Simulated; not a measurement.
## LaCuSb2: geometry relaxation (part 1 of 2)

LaCuSb2 (P4/nmm, 8 atoms in the cell), computed with DFT PBE, scalar-relativistic, plane waves, PAW, no spin polarisation.

The structure derives from a Materials Project entry. Figures and captions count atoms from 1; the log counts them from 0 in places.

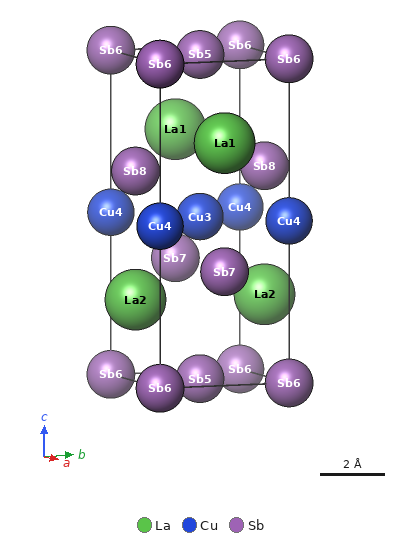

The starting structure (spheres-only view of the cell of the calculation, seen slightly off an axis; atoms are numbered from 1 in the order of the input).

Input:
```yaml
crystal:
  lattice:
    - [4.3446438785, 0.0, 0.0]
    - [0.0, 4.3446438785, 0.0]
    - [0.0, 0.0, 10.259243371]
  atoms:
    - { symbol: La, position: [0.0, 0.5, 0.7480762398] }
    - { symbol: La, position: [0.5, 0.0, 0.2519237602] }
    - { symbol: Cu, position: [0.5, 0.5, 0.5] }
    - { symbol: Cu, position: [0.0, 0.0, 0.5] }
    - { symbol: Sb, position: [0.5, 0.5, 0.0] }
    - { symbol: Sb, position: [0.0, 0.0, 0.0] }
    - { symbol: Sb, position: [0.0, 0.5, 0.3513484174] }
    - { symbol: Sb, position: [0.5, 0.0, 0.6486515826] }
basis:
  ecutwfc: 420
  ecutrho_ratio: 4
kpoints:
  mp_grid: { grid: [8, 8, 4] }
hamiltonian:
  xc: pbe
scf:
  occupations: { method: gaussian, width: 0.05 }
output:
  forces: true
  stress: true
  eigenvalues: true
relax:
  f_tol: 0.01
  max_steps: 40
  cell: { stress_tol: 0.1, fix: [volume] }
```

Machine: 4 threads of Intel Xeon (Sapphire Rapids), 128 GiB of memory available, shared host.

Launched with:
```bash
dft run input.yaml --threads 4 --pin off --max-ram 10240MiB --backend cpu --events-out ev --progress --plain --runs-dir out
```

The program's output:
```
Engine: dft, x86_64-unknown-linux-gnu
Pseudopotentials: kind: paw
Pseudopotential: La, paw, valence charge 11, recommended cutoff 420 eV (normal), La.paw
Pseudopotential: Cu, paw, valence charge 19, recommended cutoff 420 eV (normal), Cu.paw
Pseudopotential: Sb, paw, valence charge 15, recommended cutoff 420 eV (normal), Sb.paw
Functional definition: PBE
  parameter kappa = 0.804
  parameter beta = 0.06672455060314922
  exchange = pbe_x(kappa = kappa, mu = beta*pi^2/3)
  correlation = pbe_c(beta = beta)
Crystal: 8 atoms, lattice volume = 193.653 Å³
Basis set: ecut = 420 eV, 3779 PW (Γ), exchange–correlation on 60×60×144 points (8 copies of the dense FFT grid, shifted against one another)
Bands: 72, of which v1, the nominal top of the filled ones, is band 60 counted from 1 (59 counted from 0)
Symmetry: 16 space group operations
Space group: P4/nmm (ITA 129), of the structure as read, at distance tolerance 5.8e-5 Å
k-points: 45 of 256
Non-local potential: La, projectors of the file, l = 0: 3, l = 1: 2, l = 2: 2, l = 3: 3
Non-local potential: Cu, projectors of the file, l = 0: 3, l = 1: 2, l = 2: 3, l = 3: 1
Non-local potential: Sb, projectors of the file, l = 0: 2, l = 1: 2, l = 2: 2, l = 3: 2
PAW form: soft (Blöchl's): semilocal exchange-correlation on the pseudo side does not see the compensation charge
PAW one-centre angular grid: La, 590 points (default); XC on 64 Gauss nodes
PAW one-centre angular grid: Cu, 590 points (default); XC on 64 Gauss nodes
PAW one-centre angular grid: Sb, 590 points (default); XC on 64 Gauss nodes
Initial density: superposition of atomic densities (neutral atoms: chi_scale 0, normalization atom), corrected by the library's trained network
Initial wavefunctions: pseudopotential atomic-orbital guess
Functional: x = pbe(κ = 0.804, μ = 0.2195149727645171), c = pbe(β = 0.06672455060314922)
SCF iter   1: F=—  HF=-51694.268014 eV  |F-HF|=—  |Δ(HF+E_count)|=         —  Δρ=3.65e-3  dr2=5.02e-2  ethr=1.77e-3  ⟨swp⟩=6.7  Hψ=12413  notcnv=0  defer=2
preconditioner: auto → Resta (q_TF=auto, 2.519 Å⁻¹)  ε∞=7.4  [insulator: Δε(μ)=0.071 eV  Ē_g=8.186 eV  σ=0.050 eV  W_gap=0.60  n_scr=56 (ndim 8)  ℏωp=20.7 eV  f_vac=0.000  D(μ)=1.68/eV (n_scr^D=4)  ε∞_Penn≈7.4]
SCF iter   2: F=—  HF=-51694.269960 eV  |F-HF|=—  |Δ(HF+E_count)|=   1.95e-3  Δρ=3.60e-3  dr2=1.56e-2  ethr=4.19e-5  ⟨swp⟩=2.3  Hψ=6711  notcnv=0  defer=289
SCF iter   3: F=—  HF=-51694.268030 eV  |F-HF|=—  |Δ(HF+E_count)|=   1.93e-3  Δρ=1.87e-3  dr2=5.68e-3  ethr=1.30e-5  ⟨swp⟩=2.1  Hψ=5864  notcnv=0  defer=289
SCF iter   4: F=—  HF=-51694.267999 eV  |F-HF|=—  |Δ(HF+E_count)|=   3.05e-5  Δρ=6.86e-4  dr2=7.41e-4  ethr=4.73e-6  ⟨swp⟩=2.0  Hψ=3625  notcnv=0  defer=289
SCF iter   5: F=—  HF=-51694.268242 eV  |F-HF|=—  |Δ(HF+E_count)|=   2.43e-4  Δρ=1.98e-4  dr2=5.83e-5  ethr=6.17e-7  ⟨swp⟩=2.0  Hψ=4883  notcnv=0  defer=289
SCF iter   6: F=—  HF=-51694.268286 eV  |F-HF|=—  |Δ(HF+E_count)|=   4.38e-5  Δρ=3.86e-5  dr2=2.94e-6  ethr=4.86e-8  ⟨swp⟩=2.0  Hψ=5155  notcnv=0  defer=290
SCF iter   7: F=—  HF=-51694.268287 eV  |F-HF|=—  |Δ(HF+E_count)|=   9.88e-7  Δρ=2.65e-5  dr2=1.05e-6  ethr=2.45e-9  ⟨swp⟩=2.0  Hψ=4520  notcnv=0  defer=290
SCF iter   8: F=-51694.268287 eV  HF=-51694.268287 eV  |F-HF|=4.99e-9  |Δ(HF+E_count)|=   2.91e-8  Δρ=2.81e-6  dr2=1.74e-8  ethr=8.33e-11  ⟨swp⟩=10.6  Hψ=17780  notcnv=0
SCF 1 converged in 8 iterations: F = -51694.268287 eV  dr2 = 1.74e-8
  greatest PAW one-centre occupation: 1.000 electrons in one spin orbital (limit 2), on the Cu atom at site 3 (counted from 0), in its partial waves of l = 0
relax step   1: F+E_penalty+E_count = -51694.26828719 eV  Δ(F+E_penalty+E_count) = +0.000e0 eV  max|allowed force component| = 7.248e-2 eV/Å  Δτ_max = 0.0000 Å  P = +3.024 GPa  Ω = 193.653 Å³  fix = [volume]  reactions: volume +3.024 GPa  (8 SCF iters, dr2 threshold 1.00e-7 eV, accepted)
Basis set: ecut = 420 eV, 3819 PW (Γ), exchange–correlation on 60×60×144 points (8 copies of the dense FFT grid, shifted against one another)
Initial density: handed on by an earlier stage of this run
Initial wavefunctions: those handed on with the density
iter 1 solved again at ethr=8.90e-7 eV; its pass at ethr=3.10e-3 eV (dr2=1.07e-3 eV) is discarded
SCF iter   1: F=—  HF=-51694.269698 eV  |F-HF|=—  |Δ(HF+E_count)|=         —  Δρ=7.29e-4  dr2=1.09e-3  ethr=8.90e-7  ⟨swp⟩=3.0  Hψ=16576  notcnv=0
preconditioner: auto → Resta (q_TF=auto, 2.519 Å⁻¹)  ε∞=7.4  [insulator: Δε(μ)=0.065 eV  Ē_g=8.178 eV  σ=0.050 eV  W_gap=0.53  n_scr=56 (ndim 8)  ℏωp=20.7 eV  f_vac=0.000  D(μ)=1.73/eV (n_scr^D=4)  ε∞_Penn≈7.4]
SCF iter   2: F=—  HF=-51694.269547 eV  |F-HF|=—  |Δ(HF+E_count)|=   1.51e-4  Δρ=5.04e-4  dr2=5.12e-4  ethr=8.90e-7  ⟨swp⟩=2.0  Hψ=4541  notcnv=0
SCF iter   3: F=—  HF=-51694.269493 eV  |F-HF|=—  |Δ(HF+E_count)|=   5.39e-5  Δρ=4.83e-4  dr2=3.23e-4  ethr=4.26e-7  ⟨swp⟩=2.0  Hψ=5923  notcnv=0
SCF iter   4: F=—  HF=-51694.269439 eV  |F-HF|=—  |Δ(HF+E_count)|=   5.36e-5  Δρ=5.95e-5  dr2=6.72e-6  ethr=2.69e-7  ⟨swp⟩=2.0  Hψ=4116  notcnv=0
SCF iter   5: F=—  HF=-51694.269439 eV  |F-HF|=—  |Δ(HF+E_count)|=   4.56e-7  Δρ=3.06e-5  dr2=1.74e-6  ethr=5.60e-9  ⟨swp⟩=2.0  Hψ=5936  notcnv=0
SCF iter   6: F=-51694.269439 eV  HF=-51694.269439 eV  |F-HF|=1.82e-8  |Δ(HF+E_count)|=   1.80e-7  Δρ=3.30e-6  dr2=3.90e-8  ethr=2.74e-10  ⟨swp⟩=6.7  Hψ=16080  notcnv=0
SCF 2 converged in 6 iterations: F = -51694.269439 eV  dr2 = 3.90e-8
relax step   2: F+E_penalty+E_count = -51694.26943880 eV  Δ(F+E_penalty+E_count) = -1.152e-3 eV  max|allowed force component| = 4.097e-2 eV/Å  Δτ_max = 0.0165 Å  P = +2.871 GPa  Ω = 193.653 Å³  fix = [volume]  reactions: volume +2.871 GPa  (6 SCF iters, dr2 threshold 3.28e-7 eV, accepted)
iter 1 solved again at ethr=1.16e-6 eV; its pass at ethr=3.10e-3 eV (dr2=1.40e-3 eV) is discarded
SCF iter   1: F=—  HF=-51694.269994 eV  |F-HF|=—  |Δ(HF+E_count)|=         —  Δρ=2.93e-4  dr2=1.43e-3  ethr=1.16e-6  ⟨swp⟩=2.0  Hψ=12345  notcnv=0
preconditioner: auto → Resta (q_TF=auto, 2.519 Å⁻¹)  ε∞=7.4  [insulator: Δε(μ)=0.066 eV  Ē_g=8.188 eV  σ=0.050 eV  W_gap=0.60  n_scr=56 (ndim 8)  ℏωp=20.7 eV  f_vac=0.000  D(μ)=1.95/eV (n_scr^D=4)  ε∞_Penn≈7.4]
SCF iter   2: F=—  HF=-51694.269826 eV  |F-HF|=—  |Δ(HF+E_count)|=   1.68e-4  Δρ=1.79e-4  dr2=1.52e-4  ethr=1.16e-6  ⟨swp⟩=1.9  Hψ=3446  notcnv=0
SCF iter   3: F=—  HF=-51694.269819 eV  |F-HF|=—  |Δ(HF+E_count)|=   7.25e-6  Δρ=2.29e-4  dr2=7.58e-5  ethr=1.27e-7  ⟨swp⟩=2.0  Hψ=4516  notcnv=0
SCF iter   4: F=—  HF=-51694.269820 eV  |F-HF|=—  |Δ(HF+E_count)|=   9.36e-7  Δρ=7.05e-5  dr2=9.65e-6  ethr=6.32e-8  ⟨swp⟩=2.0  Hψ=5663  notcnv=0
SCF iter   5: F=—  HF=-51694.269818 eV  |F-HF|=—  |Δ(HF+E_count)|=   1.98e-6  Δρ=1.14e-5  dr2=4.31e-7  ethr=8.04e-9  ⟨swp⟩=2.0  Hψ=4418  notcnv=0
SCF iter   6: F=-51694.269817 eV  HF=-51694.269817 eV  |F-HF|=2.01e-8  |Δ(HF+E_count)|=   7.27e-8  Δρ=5.47e-6  dr2=4.31e-8  ethr=8.74e-11  ⟨swp⟩=8.1  Hψ=16791  notcnv=0
SCF 3 converged in 6 iterations: F = -51694.269817 eV  dr2 = 4.31e-8
relax step   3: F+E_penalty+E_count = -51694.26981744 eV  Δ(F+E_penalty+E_count) = -3.786e-4 eV  max|allowed force component| = 6.613e-3 eV/Å  Δτ_max = 0.0062 Å  P = +2.900 GPa  Ω = 193.653 Å³  fix = [volume]  reactions: volume +2.900 GPa  (6 SCF iters, dr2 threshold 1.05e-7 eV, accepted)
Initial wavefunctions: pseudopotential atomic-orbital guess (no wavefunctions were taken with the density)
iter 1 solved again at ethr=1.11e-6 eV; its pass at ethr=3.10e-3 eV (dr2=1.34e-3 eV) is discarded
SCF iter   1: F=—  HF=-51694.269748 eV  |F-HF|=—  |Δ(HF+E_count)|=         —  Δρ=7.26e-5  dr2=2.44e-7  ethr=1.11e-6  ⟨swp⟩=3.2  Hψ=21608  notcnv=0
eigensolver tolerance schedule: the retry pair's looser diagonalisation over-reported the residual by 5467.74 of it (diagonalisation noise at an unbounded share of the residual, at the tolerance the schedule requests for it); recorded, not acted on — ethr = c·dr2/N_el stays at c = 1.0e-1
preconditioner: auto → Resta (q_TF=auto, 2.519 Å⁻¹)  ε∞=7.4  [insulator: Δε(μ)=0.070 eV  Ē_g=8.185 eV  σ=0.050 eV  W_gap=0.58  n_scr=56 (ndim 8)  ℏωp=20.7 eV  f_vac=0.000  D(μ)=1.82/eV (n_scr^D=4)  ε∞_Penn≈7.4]
SCF iter   2: F=—  HF=-51694.269820 eV  |F-HF|=—  |Δ(HF+E_count)|=   7.20e-5  Δρ=3.68e-5  dr2=6.95e-8  ethr=2.04e-10  ⟨swp⟩=4.0  Hψ=9140  notcnv=0
SCF iter   3: F=—  HF=-51694.269838 eV  |F-HF|=—  |Δ(HF+E_count)|=   1.76e-5  Δρ=5.97e-6  dr2=5.24e-8  ethr=5.79e-11  ⟨swp⟩=2.0  Hψ=4128  notcnv=0
SCF iter   4: F=—  HF=-51694.269838 eV  |F-HF|=—  |Δ(HF+E_count)|=   5.45e-8  Δρ=2.59e-6  dr2=8.56e-9  ethr=4.37e-11  ⟨swp⟩=2.0  Hψ=5499  notcnv=0
SCF iter   5: F=—  HF=-51694.269838 eV  |F-HF|=—  |Δ(HF+E_count)|=  5.17e-10  Δρ=8.00e-7  dr2=1.10e-9  ethr=7.13e-12  ⟨swp⟩=2.0  Hψ=4196  notcnv=0
SCF iter   6: F=-51694.269838 eV  HF=-51694.269838 eV  |F-HF|=1.46e-11  |Δ(HF+E_count)|=   1.20e-9  Δρ=2.61e-7  dr2=1.21e-10  ethr=1.00e-12  ⟨swp⟩=6.1  Hψ=14847  notcnv=0
SCF 4 converged in 6 iterations: F = -51694.269838 eV  dr2 = 1.21e-10
relax step   4: F+E_penalty+E_count = -51694.26983792 eV  Δ(F+E_penalty+E_count) = -2.048e-5 eV  max|allowed force component| = 6.630e-3 eV/Å  Δτ_max = 0.0000 Å  P = +2.899 GPa  Ω = 193.653 Å³  fix = [volume]  reactions: volume +2.899 GPa  stress off target by 2.38e-2 GPa on what of the cell is left free  SCF on the basis re-selected at this cell (its energy is not comparable with the rows above)  (6 SCF iters)
```

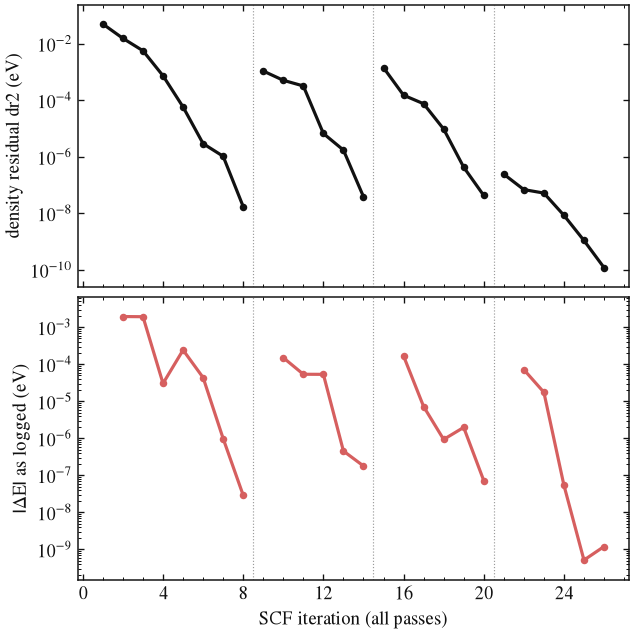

Convergence of the self-consistent field: density residual dr2 and size of the energy change against the SCF iteration. The dotted lines part the SCF passes of the relaxation: geometry steps, rejected trials and re-solves on a re-selected basis. The passes take 8, 6, 6 and 6 iterations.

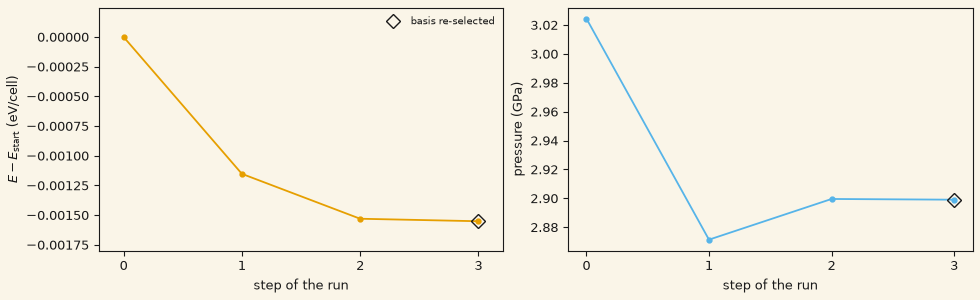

Progress of the relaxation, step by step (the first geometry is step 0 here and step 1 in the log). Over 2 geometry steps the energy falls by 1.5 meV per cell of the calculation. Largest force component: 0.072 eV/Å at the start, 0.0066 eV/Å at the end. Pressure: 3.02 GPa at the start and 2.90 GPa at the end. The largest moves relative to the cell, 0.012 Å, are those of Sb7 and Sb8. By element the largest moves are Sb 0.012 Å, La 0.002 Å. Cu stays in place. Among the contacts that change: Cu3–Sb7 2.654 → 2.661 Å, La1–Cu3 3.346 → 3.339 Å, Sb5–Sb6 3.072 → 3.078 Å, La1–Sb7 4.070 → 4.064 Å. The space group stays P4/nmm (No. 129). A last SCF at the same geometry on a re-selected plane-wave basis shifts the energy by next to nothing (0.0 meV per cell of the calculation). (Atoms are counted from 1 in the order of the input.)

Time and hardware: the PBE fixed-volume relaxation behind this (8 atoms in its input) needed 42 s on 4 threads of Intel Xeon Platinum 8488C (Sapphire Rapids). The machine was shared with other jobs. The program was a development build.
